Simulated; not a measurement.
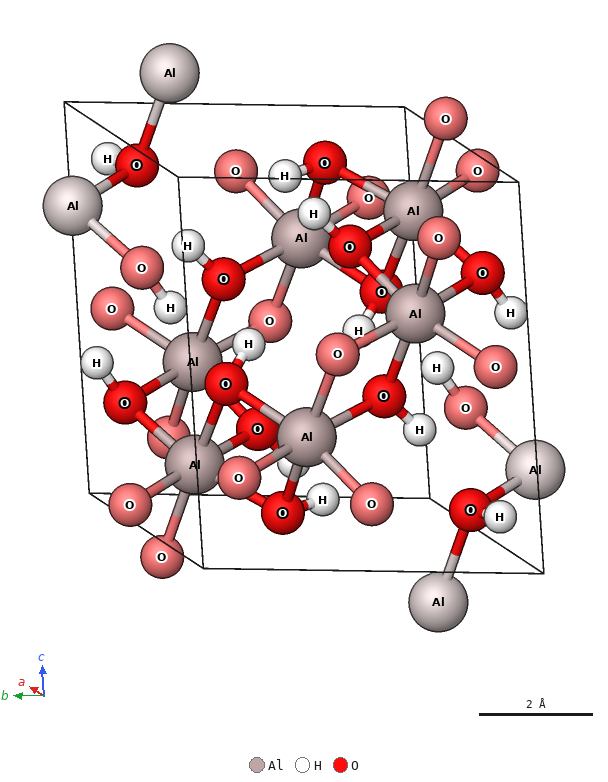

**Figure 1.** The structure as given in the input (ball-and-stick view of the cell of the calculation, seen at an oblique angle; neighbours outside the cell are drawn fainter).

Run report: AlH₃O₃, field-gradient calculation (part 1 of 2)

The run: field-gradient calculation of AlH₃O₃ (P-1, 28 atoms in the cell). Method and program: DFT, PBE, plane waves, PAW, no spin polarisation.

The structure derives from a Materials Project entry. Figures and captions count atoms from 1; the log counts them from 0 in places.

### Input file
```yaml
crystal:
  lattice:
    - [5.059721, 0.0, 0.0]
    - [0.93894, 6.214802, 0.0]
    - [1.114405, 0.65166, 6.918695]
  atoms:
    - { symbol: Al, position: [0.019243, 0.665077, 0.33626] }
    - { symbol: Al, position: [0.530261, 0.835246, 0.165803] }
    - { symbol: Al, position: [0.980757, 0.334923, 0.66374] }
    - { symbol: Al, position: [0.469739, 0.164754, 0.834197] }
    - { symbol: H, position: [0.880347, 0.921062, 0.878714] }
    - { symbol: H, position: [0.360026, 0.520023, 0.113261] }
    - { symbol: H, position: [0.119653, 0.078938, 0.121286] }
    - { symbol: H, position: [0.219158, 0.267465, 0.321933] }
    - { symbol: H, position: [0.234977, 0.971687, 0.621921] }
    - { symbol: H, position: [0.639974, 0.479977, 0.886739] }
    - { symbol: H, position: [0.404378, 0.694085, 0.498963] }
    - { symbol: H, position: [0.780842, 0.732535, 0.678067] }
    - { symbol: H, position: [0.765023, 0.028313, 0.378079] }
    - { symbol: H, position: [0.20622, 0.540744, 0.873334] }
    - { symbol: H, position: [0.595622, 0.305915, 0.501037] }
    - { symbol: H, position: [0.79378, 0.459256, 0.126666] }
    - { symbol: O, position: [0.699391, 0.199127, 0.583355] }
    - { symbol: O, position: [0.178161, 0.378348, 0.413975] }
    - { symbol: O, position: [0.754148, 0.571173, 0.217115] }
    - { symbol: O, position: [0.821839, 0.621652, 0.586025] }
    - { symbol: O, position: [0.270997, 0.668392, 0.094533] }
    - { symbol: O, position: [0.300609, 0.800873, 0.416645] }
    - { symbol: O, position: [0.729003, 0.331608, 0.905467] }
    - { symbol: O, position: [0.812509, 0.937241, 0.268576] }
    - { symbol: O, position: [0.187491, 0.062759, 0.731424] }
    - { symbol: O, position: [0.31082, 0.10279, 0.101395] }
    - { symbol: O, position: [0.68918, 0.89721, 0.898605] }
    - { symbol: O, position: [0.245852, 0.428827, 0.782885] }
kpoints:
  mp_grid: { grid: [5, 4, 4] }
scf:
  occupations: { method: fermi_dirac, width: 0.02 }
hamiltonian:
  xc: pbe
  pseudopotentials: { kind: paw }
output:
  forces: true
  stress: true
  populations: true
  efg:
    quadrupole_moments_barn: { Al: 0.1466, H: 0.00285783, O: -0.02558 }
    contact_densities: true
basis:
  ecutrho_ratio: 9
```

Run on 1 thread of Intel Xeon @ 2.50GHz (Skylake/Cascade Lake), 176 GiB of memory available, shared host.

Run as:
```bash
dft run input.yaml --threads 1 --pin off --max-ram 2560MiB --backend cpu --events-out ev --progress --plain --runs-dir out
```

### Output
```
Engine: dft, x86_64-unknown-linux-gnu
Pseudopotentials: kind: paw
Pseudopotential: Al, paw, valence charge 3, recommended cutoff 420 eV (normal), Al.paw
Pseudopotential: H, paw, valence charge 1, recommended cutoff 420 eV (normal), H.paw
Pseudopotential: O, paw, valence charge 6, recommended cutoff 420 eV (normal), O.paw
Functional definition: PBE
  parameter kappa = 0.804
  parameter beta = 0.06672455060314922
  exchange = pbe_x(kappa = kappa, mu = beta*pi^2/3)
  correlation = pbe_c(beta = beta)
Crystal: 28 atoms, lattice volume = 217.560 Å³
Basis set: ecut = 420 eV, 4261 PW (Γ), exchange–correlation on 108×128×144 points (8 copies of the dense FFT grid, shifted against one another)
Bands: 76, of which v1, the nominal top of the filled ones, is band 48 counted from 1 (47 counted from 0)
Symmetry: 2 space group operations
Space group: P-1 (ITA 2), of the structure as read, at distance tolerance 6.0e-5 Å
k-points: 42 of 80
Non-local potential: Al, projectors of the file, l = 0: 2, l = 1: 2, l = 2: 1
Non-local potential: H, projectors of the file, l = 0: 2, l = 1: 1
Non-local potential: O, projectors of the file, l = 0: 2, l = 1: 2, l = 2: 1
PAW form: soft (Blöchl's): semilocal exchange-correlation on the pseudo side does not see the compensation charge
PAW one-centre angular grid: Al, 110 points (default); XC on 64 Gauss nodes
PAW one-centre angular grid: H, 110 points (default); XC on 64 Gauss nodes
PAW one-centre angular grid: O, 110 points (default); XC on 64 Gauss nodes
Initial density: superposition of atomic densities (neutral atoms: chi_scale 0, normalization atom), corrected by the library's trained network
Initial wavefunctions: pseudopotential atomic-orbital guess
Functional: x = pbe(κ = 0.804, μ = 0.2195149727645171), c = pbe(β = 0.06672455060314922)
SCF iter   1: F=—  HF=-9168.114247 eV  |F-HF|=—  |Δ(HF+E_count)|=         —  Δρ=2.13e-3  dr2=6.24e-3  ethr=1.77e-3  ⟨swp⟩=6.3  Hψ=14866  notcnv=0  defer=307
preconditioner: auto → Resta (q_TF=auto, 2.381 Å⁻¹)  ε∞=2.9  [insulator: Δε(μ)=5.088 eV  Ē_g=18.018 eV  σ=0.020 eV  W_gap=1.00  n_scr=48 (ndim 8)  ℏωp=24.7 eV  f_vac=0.048  D(μ)=0.00/eV (n_scr^D=0)  ε∞_Penn≈2.9]
SCF iter   2: F=—  HF=-9168.107817 eV  |F-HF|=—  |Δ(HF+E_count)|=   6.43e-3  Δρ=1.13e-3  dr2=1.40e-3  ethr=6.50e-6  ⟨swp⟩=2.9  Hψ=6271  notcnv=0  defer=941
SCF iter   3: F=—  HF=-9168.104677 eV  |F-HF|=—  |Δ(HF+E_count)|=   3.14e-3  Δρ=4.66e-4  dr2=3.50e-4  ethr=1.46e-6  ⟨swp⟩=2.0  Hψ=4006  notcnv=0  defer=941
SCF iter   4: F=—  HF=-9168.104506 eV  |F-HF|=—  |Δ(HF+E_count)|=   1.70e-4  Δρ=9.85e-5  dr2=1.86e-5  ethr=3.65e-7  ⟨swp⟩=2.1  Hψ=3882  notcnv=0  defer=941
SCF iter   5: F=—  HF=-9168.104602 eV  |F-HF|=—  |Δ(HF+E_count)|=   9.54e-5  Δρ=4.39e-5  dr2=3.28e-6  ethr=1.94e-8  ⟨swp⟩=2.0  Hψ=4218  notcnv=0  defer=941
SCF iter   6: F=—  HF=-9168.104602 eV  |F-HF|=—  |Δ(HF+E_count)|=   6.07e-7  Δρ=2.17e-5  dr2=7.70e-7  ethr=3.42e-9  ⟨swp⟩=2.5  Hψ=4255  notcnv=0  defer=941
SCF iter   7: F=-9168.104602 eV  HF=-9168.104602 eV  |F-HF|=3.68e-8  |Δ(HF+E_count)|=  5.35e-10  Δρ=4.05e-6  dr2=3.11e-8  ethr=1.04e-10  ⟨swp⟩=12.1  Hψ=20321  notcnv=0
SCF 1 converged in 7 iterations: F = -9168.104602 eV  dr2 = 3.11e-8
  greatest PAW one-centre occupation: 0.865 electrons in one spin orbital (limit 2), on the O atom at site 22 (counted from 0), in its partial waves of l = 0
```

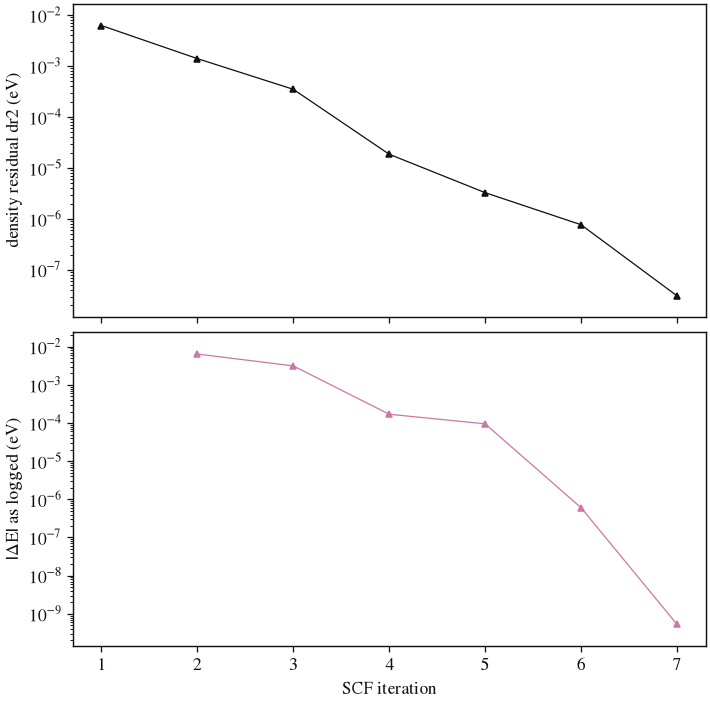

**Figure 2.** Convergence of the self-consistent field: density residual dr2 and size of the energy change against the SCF iteration. The residual falls at every step.

```
SCF converged after 7 iterations
Free energy (F): -9168.104602 eV
Harris-Foulkes:  -9168.104602 eV  (|F-HF|=3.68e-8)
Internal energy: -9168.104602 eV  (E = F + TS)
E sigma→0 (E₀):  -9168.104602 eV
Fermi energy:    5.005177 eV
--- Per-component energies (eV) ---
  E_band       = -406.930163
  E_kinetic    = 2395.022465
  E_local      = -5406.238109  (includes V_loc(G=0)·N_el)
  E_nonlocal   = 632.871221
  E_hartree    = 1911.763876
  E_xc         = -1157.809452
  E_vxc        = -1392.626775  (∫ρ·V_xc dr)
  E_paw        = -3779.804331  (= ΣΔE_a)
  E_vpaw       = -459.489756  (= ΣTr[D̂ρ^β])
  E_aug_tail   = 0.000539  (compensation charges beyond the density's cutoff)
  E_ewald      = -3763.910812
  E_smearing   = -0.000000  (= −TS)
  E_closure    = -0.000000  (closes the sum)
  Σ components = -9168.104602   (vs F -9168.104602, Δ=0.00e0)
--- Forces (eV/Å), atoms counted from 1 ---
  atom   1  Al     0.02960298    -0.00743901    -0.00898896
  atom   2  Al     0.00202645    -0.01774068     0.01952443
  atom   3  Al    -0.02960298     0.00743901     0.00898896
  atom   4  Al    -0.00202645     0.01774068    -0.01952443
  atom   5  H     -0.11091126     0.00238264     0.00030990
  atom   6  H     -0.03344697     0.11766536    -0.01150960
  atom   7  H      0.11091126    -0.00238264    -0.00030990
  atom   8  H     -0.00472160     0.09038225     0.05612087
  atom   9  H     -0.01363499     0.06251572     0.06025344
  atom  10  H      0.03344697    -0.11766536     0.01150960
  atom  11  H     -0.03855776     0.05765646    -0.06373282
  atom  12  H      0.00472160    -0.09038225    -0.05612087
  atom  13  H      0.01363499    -0.06251572    -0.06025344
  atom  14  H     -0.00551692    -0.08672323    -0.06895596
  atom  15  H      0.03855776    -0.05765646     0.06373282
  atom  16  H      0.00551692     0.08672323     0.06895596
  atom  17  O     -0.06235425     0.05139812    -0.07709111
  atom  18  O      0.01880127    -0.08455604    -0.07197229
  atom  19  O      0.00144164    -0.08991534    -0.06132560
  atom  20  O     -0.01880127     0.08455604     0.07197229
  atom  21  O      0.04779246    -0.10483697     0.00816996
  atom  22  O      0.06235425    -0.05139812     0.07709111
  atom  23  O     -0.04779246     0.10483697    -0.00816996
  atom  24  O      0.01763015     0.07751497     0.06417707
  atom  25  O     -0.01763015    -0.07751497    -0.06417707
  atom  26  O     -0.09483935    -0.00847455     0.02986011
  atom  27  O      0.09483935     0.00847455    -0.02986011
  atom  28  O     -0.00144164     0.08991534     0.06132560
  max |Σ_I F_I| component: 8.33e-17 eV/Å
--- Stress (GPa, compression-positive) ---
        0.126292       0.080296       0.041692
        0.080280      -0.201737      -0.201152
        0.041694      -0.201139       0.025895
  P = ⅓ Tr σ = -0.0165 GPa (-0.165 kbar)
```

Cost: the run behind this (28 atoms in its input) took 59 s on one thread of Intel Xeon Platinum 8259CL (Skylake/Cascade Lake). The machine was shared with other jobs. The program was a development build.
